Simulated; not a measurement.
**TlCrS2: single-point calculation**

- system: TlCrS2 (R3m, 4 atoms in the cell)
- method: DFT PBE, scalar-relativistic, plane waves, PAW

The structure derives from an entry of the Crystallography Open Database. The run did not end well. It belongs to a series of runs on one base structure; here: flat spin spiral, q = 1 H_2.

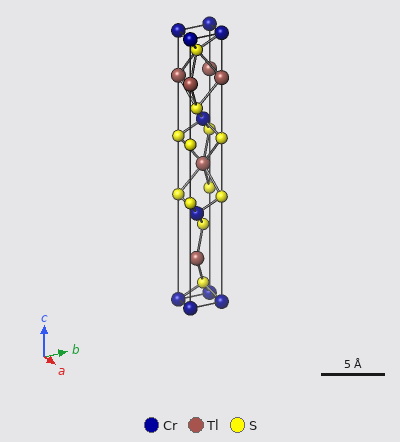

The input geometry (ball-and-stick view of the cell 3 times as large as that of the calculation, set on its symmetry axes, seen slightly off an axis). An atom can appear more than once, as a periodic image.

**What the run reported**

```tsv
quantity	value
outcome	stopped at the time limit
space group (tolerance 0.01 Å)	R3m (160)
hardware	4 threads of Arm Neoverse V2, 24 GiB of memory available, shared host
wall time	5.2 min (CPU time 21 min)
peak memory	4.6 GiB
```

**Diagnosis**

The run was cut off by its time limit, so the output is incomplete.

**The input**
```yaml
crystal:
  lattice:
    - [1.771635818, 1.0228544164, 7.2849442173]
    - [-1.771635818, 1.0228544164, 7.2849442173]
    - [0.0, -2.0457088328, 7.2849442173]
  atoms:
    - { symbol: Cr, position: [0.0002303452, 0.0002303452, 0.0002303452], spin: 2.94, spin_axis: [1.0, 0.0, 0.0] }
    - { symbol: Tl, position: [0.8335209385, 0.8335209385, 0.8335209385] }
    - { symbol: S, position: [0.6084476822, 0.6084476822, 0.6084476822] }
    - { symbol: S, position: [0.391101034, 0.391101034, 0.391101034] }
basis:
  ecutwfc: 420
  ecutrho_ratio: 4
kpoints:
  mp_grid: { grid: [12, 12, 12] }
hamiltonian:
  xc: pbe
scf:
  occupations: { method: gaussian, width: 0.05 }
output:
  forces: true
  stress: false
  eigenvalues: true
  populations: true
magnetization:
  noncollinear: true
  spin_orbit: false
  spin_spiral: { q: [-0.5, -0.17980935, -0.82019065] }
```

Launch command:
```bash
dft run input.yaml --threads 4 --pin off --max-ram 9216MiB --backend cpu --events-out ev --progress --plain --runs-dir out
```

**What the program printed**
```
basis.fft_grid_basis auto: the FFT boxes are laid along the combinations [[1, 0, -1], [0, 1, -1], [0, 0, 1]] of the cell's own vectors, 3.543, 3.543 and 7.567 Å long. The dense box has 27×27×54 points. Along the cell's own vectors, as sized, it would have 54×54×54, 4.00 times as many. basis.fft_grid_basis: typed keeps the cell's own vectors: state it where this run's energies or levels are differenced outside the engine with another run's, or held beside a run that keeps those vectors.
Engine: dft, aarch64-unknown-linux-gnu
Pseudopotentials: kind: paw
Pseudopotential: Cr, paw, valence charge 14, recommended cutoff 420 eV (normal), Cr.paw
Pseudopotential: Tl, paw, valence charge 13, recommended cutoff 420 eV (normal), Tl.paw
Pseudopotential: S, paw, valence charge 6, recommended cutoff 420 eV (normal), S.paw
Functional definition: PBE
  parameter kappa = 0.804
  parameter beta = 0.06672455060314922
  exchange = pbe_x(kappa = kappa, mu = beta*pi^2/3)
  correlation = pbe_c(beta = beta)
Crystal: 4 atoms, lattice volume = 79.207 Å³
Basis set: ecut = 420 eV, 1525 PW (Γ), FFT grids on a1−a3, a2−a3, a3, exchange–correlation on 54×54×108 points (8 copies of the dense FFT grid, shifted against one another)
Bands: 48, of which v1, the nominal top of the filled ones, is band 39 counted from 1 (38 counted from 0)
Symmetry: 1 space group operations
k-points: 868 of 1728
Spin spiral: q = (-0.5, -0.17980935, -0.82019065) of the reciprocal vectors; moments are told in the frame that turns with it, a site's in that at the site
Non-local potential: Cr, projectors of the file, l = 0: 3, l = 1: 2, l = 2: 3, l = 3: 1
Non-local potential: Tl, projectors of the file, l = 0: 2, l = 1: 2, l = 2: 2, l = 3: 1
Non-local potential: S, projectors of the file, l = 0: 2, l = 1: 2, l = 2: 2
PAW form: soft (Blöchl's): semilocal exchange-correlation on the pseudo side does not see the compensation charge
PAW one-centre angular grid: Cr, 590 points (default); XC on 64 Gauss nodes
PAW one-centre angular grid: Tl, 590 points (default); XC on 64 Gauss nodes
PAW one-centre angular grid: S, 110 points (default); XC on 64 Gauss nodes
Initial density: superposition of atomic densities (chi_scale 0.1, normalization cell, long waves kept (reshape's long-wave potential 0.32 eV rms))
Starting moments: Σ|m| = 2.94 μB on 1 of 4 sites
Initial wavefunctions: pseudopotential atomic-orbital guess
Functional: x = pbe(κ = 0.804, μ = 0.2195149727645171), c = pbe(β = 0.06672455060314922)
SCF iter   1: F=—  HF=-16629.014834 eV  |F-HF|=—  |Δ(HF+E_count)|=         —  Δρ=1.11e-1  dr2=1.71e1  dr2_m=1.43e0  ethr=3.10e-3  |M|=1.82e0 ∫|m|=2.28e0 μB  |m|>n=0.0e0 m-floor=0.0e0 τ_xc=1.6e-2 mc-row=0.0e0  β_m=0.30  ⟨swp⟩=7.1  Hψ=194427  notcnv=0  defer=113
preconditioner: auto → Kerker (q_TF=auto, 2.424 Å⁻¹)  [metal: Δε(μ)=0.000 eV  Ē_g=9.946 eV  σ=0.050 eV  W_gap=0.00  n_scr=22 (ndim 8)  ℏωp=23.2 eV  f_vac=0.000  D(μ)=4.56/eV (n_scr^D=42)]
spin=Noncollinear: Kerker preconditioning applied to the charge; magnetization (m_x, m_y, m_z) channels mix plain (no charge-response kernel on spin).
SCF iter   2: F=—  HF=-16628.183994 eV  |F-HF|=—  |Δ(HF+E_count)|=   8.31e-1  Δρ=4.04e-2  dr2=9.88e-1  dr2_m=1.20e-1  ethr=3.10e-3  |M|=2.50e0 ∫|m|=3.10e0 μB  |m|>n=0.0e0 m-floor=0.0e0 τ_xc=1.2e-2 mc-row=0.0e0  β_m=1.00  ⟨swp⟩=4.0  Hψ=96674  notcnv=0  defer=1819
SCF iter   3: F=—  HF=-16628.203946 eV  |F-HF|=—  |Δ(HF+E_count)|=   2.00e-2  Δρ=1.85e-2  dr2=1.82e-1  dr2_m=1.97e-2  ethr=2.53e-3  |M|=2.48e0 ∫|m|=3.10e0 μB  |m|>n=0.0e0 m-floor=0.0e0 τ_xc=7.9e-2 mc-row=0.0e0  β_m=1.00  ⟨swp⟩=3.0  Hψ=63634  notcnv=0  defer=1626
SCF iter   4: F=—  HF=-16628.230098 eV  |F-HF|=—  |Δ(HF+E_count)|=   2.62e-2  Δρ=8.54e-3  dr2=6.85e-2  dr2_m=9.93e-3  ethr=4.67e-4  |M|=2.48e0 ∫|m|=3.10e0 μB  |m|>n=0.0e0 m-floor=0.0e0 τ_xc=7.0e-2 mc-row=0.0e0  β_m=0.30  ⟨swp⟩=3.0  Hψ=85682  notcnv=0  defer=1626
Mixer restart at iter 4: flushing history
spin-set hold released at iteration 4 (site moments contracting): the magnetisation degrees of freedom join the quasi-Newton model from the next iteration; the mixer history was flushed
SCF iter   5: F=—  HF=-16628.256751 eV  |F-HF|=—  |Δ(HF+E_count)|=   2.67e-2  Δρ=5.55e-3  dr2=2.09e-2  dr2_m=5.23e-3  ethr=1.76e-4  |M|=2.49e0 ∫|m|=3.12e0 μB  |m|>n=0.0e0 m-floor=0.0e0 τ_xc=5.2e-2 mc-row=0.0e0  β_m=0.52  ⟨swp⟩=2.3  Hψ=52129  notcnv=0  defer=1626
SCF iter   6: F=—  HF=-16628.287643 eV  |F-HF|=—  |Δ(HF+E_count)|=   3.09e-2  Δρ=4.21e-3  dr2=1.90e-2  dr2_m=1.49e-3  ethr=5.37e-5  |M|=2.48e0 ∫|m|=3.11e0 μB  |m|>n=0.0e0 m-floor=0.0e0 τ_xc=2.8e-2 mc-row=0.0e0  β_m=0.58  ⟨swp⟩=3.0  Hψ=84652  notcnv=0  defer=1659
SCF iter   7: F=—  HF=-16628.292909 eV  |F-HF|=—  |Δ(HF+E_count)|=   5.27e-3  Δρ=1.00e-3  dr2=1.46e-3  dr2_m=6.11e-5  ethr=4.88e-5  |M|=2.48e0 ∫|m|=3.12e0 μB  |m|>n=0.0e0 m-floor=0.0e0 τ_xc=2.0e-2 mc-row=0.0e0  β_m=0.79  ⟨swp⟩=2.5  Hψ=60426  notcnv=0  defer=1667
SCF iter   8: F=—  HF=-16628.293352 eV  |F-HF|=—  |Δ(HF+E_count)|=   4.43e-4  Δρ=3.22e-4  dr2=1.06e-4  dr2_m=1.70e-6  ethr=3.74e-6  |M|=2.48e0 ∫|m|=3.12e0 μB  |m|>n=0.0e0 m-floor=0.0e0 τ_xc=2.0e-2 mc-row=0.0e0  β_m=0.90  ⟨swp⟩=2.3  Hψ=61874  notcnv=0  defer=1553
SCF iter   9: F=—  HF=-16628.293390 eV  |F-HF|=—  |Δ(HF+E_count)|=   3.83e-5  Δρ=8.43e-5  dr2=1.11e-5  dr2_m=3.81e-7  ethr=2.72e-7  |M|=2.48e0 ∫|m|=3.12e0 μB  |m|>n=0.0e0 m-floor=0.0e0 τ_xc=2.0e-2 mc-row=0.0e0  β_m=0.95  ⟨swp⟩=2.0  Hψ=54770  notcnv=0  defer=1553
SCF iter  10: F=—  HF=-16628.293402 eV  |F-HF|=—  |Δ(HF+E_count)|=   1.21e-5  Δρ=2.84e-5  dr2=1.14e-6  dr2_m=2.78e-8  ethr=2.85e-8  |M|=2.48e0 ∫|m|=3.12e0 μB  |m|>n=0.0e0 m-floor=0.0e0 τ_xc=2.0e-2 mc-row=0.0e0  β_m=0.97  ⟨swp⟩=2.0  Hψ=64517  notcnv=0  defer=1553
SCF iter  11: F=—  HF=-16628.293403 eV  |F-HF|=—  |Δ(HF+E_count)|=   2.06e-7  Δρ=6.71e-6  dr2=1.32e-7  dr2_m=3.95e-10  ethr=2.91e-9  |M|=2.48e0 ∫|m|=3.12e0 μB  |m|>n=0.0e0 m-floor=0.0e0 τ_xc=2.0e-2 mc-row=0.0e0  β_m=0.98  ⟨swp⟩=2.0  Hψ=54338  notcnv=0  defer=1553
iter 12 met the thresholds in force, and the SCF goes on: an eigenvalue changes by 1.42 meV, over its tolerance of 0.50 meV (output.eigenvalues, Limitations)
SCF iter  12: F=-16628.293403 eV  HF=-16628.293403 eV  |F-HF|=5.91e-8  |Δ(HF+E_count)|=   1.22e-8  Δρ=7.70e-6  dr2=7.31e-8  dr2_m=2.43e-9  ethr=2.56e-10  |M|=2.48e0 ∫|m|=3.12e0 μB  |m|>n=0.0e0 m-floor=0.0e0 τ_xc=2.0e-2 mc-row=0.0e0  β_m=0.99  ⟨swp⟩=10.5  Hψ=155465  notcnv=0
```

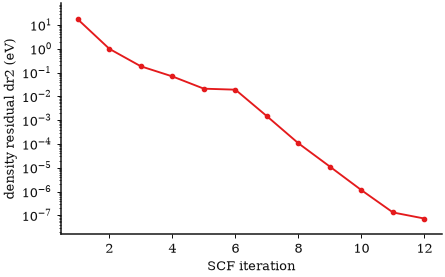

Convergence of the self-consistent field: density residual dr2 against the SCF iteration. The run ended after 12 iterations.
